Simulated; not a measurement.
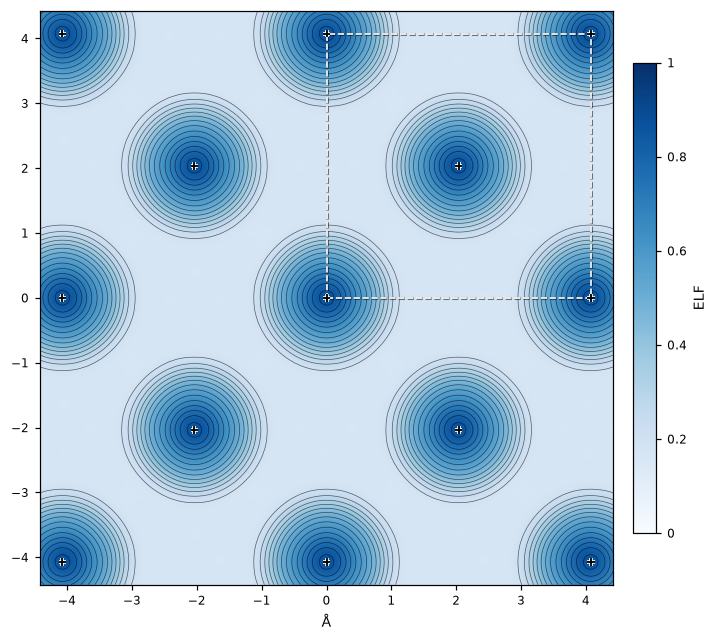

The ELF on a plane through atoms (crosses mark nuclei in the plane).

Method: DFT PBE+D3(BJ), scalar-relativistic, plane waves, PAW.

Candidates:
A. Ag, a = 4.07 Å, b = 4.07 Å, c = 4.07 Å, α = 90.00°, β = 90.00°, γ = 90.00°. Space group Fm-3m; computed without spin polarisation.
B. SnSe2, a = 3.84 Å, b = 3.84 Å, c = 6.01 Å, α = 90.00°, β = 90.00°, γ = 120.00°. Space group P-3m1; a generated structure, not necessarily the stable one.
C. NiH, a = 3.68 Å, b = 3.68 Å, c = 3.68 Å, α = 90.00°, β = 90.00°, γ = 90.00°. Space group Fm-3m; a cell that goes back to a database of computed crystals (as listed there, or changed since), not necessarily the ambient phase; computed without spin polarisation.

**Which candidate gave the map?**

Candidate A: Ag on the (010) plane of the conventional cell, which holds Ag. Ag–Ag (2.88 Å): the ELF is about 0.15 at the midpoint: no localised pair shows between them.

Time and hardware: 3 timed runs behind this (PBE+D3(BJ) cell relaxation) took 2.3 to 26 s of wall time each, on 1 to 4 threads of Intel Xeon Platinum 8488C (Sapphire Rapids) or Intel Xeon at 2.7 GHz. The hosts were shared, and the program was a development build.
